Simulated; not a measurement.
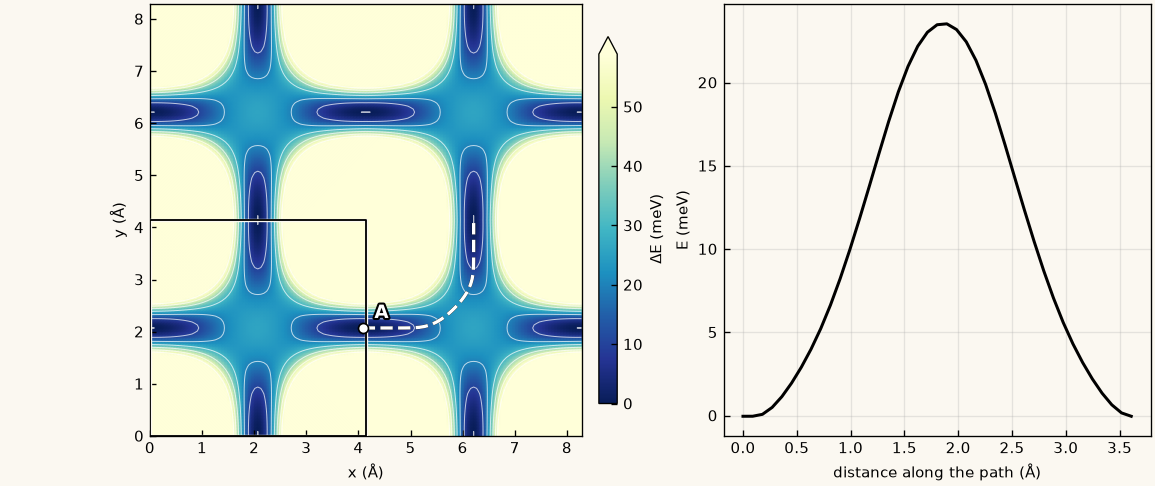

Na on a Ti₃AlC(100) slab cut from the Pm-3m phase (10 atoms of substrate and one adsorbate in a 1 × 1 cell). 
- One Na atom a 1 × 1 cell is placed over a mesh of places on the rigid (1 0 0) surface, and only its height is relaxed.
- Places are given modulo a cell vector. The map is drawn in real space over the plane of the surface.
- The grid has 6 × 6 points.
- All energies are given in meV relative to the lowest grid point.
- With one adsorbate in each 1 × 1 cell, its nearest image is 4.1 Å away, so neighbouring adsorbates interact.
- Theory: DFT PBEsol, scalar-relativistic, plane waves, PAW.

In the figure: a smooth colour map with a few white contour lines, a line along the lowest path, the outline of one cell of the 2 × 2 shown, one colour for all values above the top of the scale, the energy along the path at the right, the start A. Between grid points the surface is interpolated.

Question: Describe the path and its barrier.

Answer: The easiest path leads from the well at a fourfold hollow (Al–Al–Ti–Ti) over a second-layer Ti atom, (0/6, 3/6) of the cell vectors to a well of about the same depth at a fourfold hollow (Al–Al–Ti–Ti) over a second-layer Ti atom, (3/6, 0/6) of the cell vectors. Its highest point lies about 24 meV above the bottom of the first well on the interpolated surface, at about (0.42, 0.60) of the cell vectors. This is the barrier on the constrained surface; relaxing the other coordinates would change it.
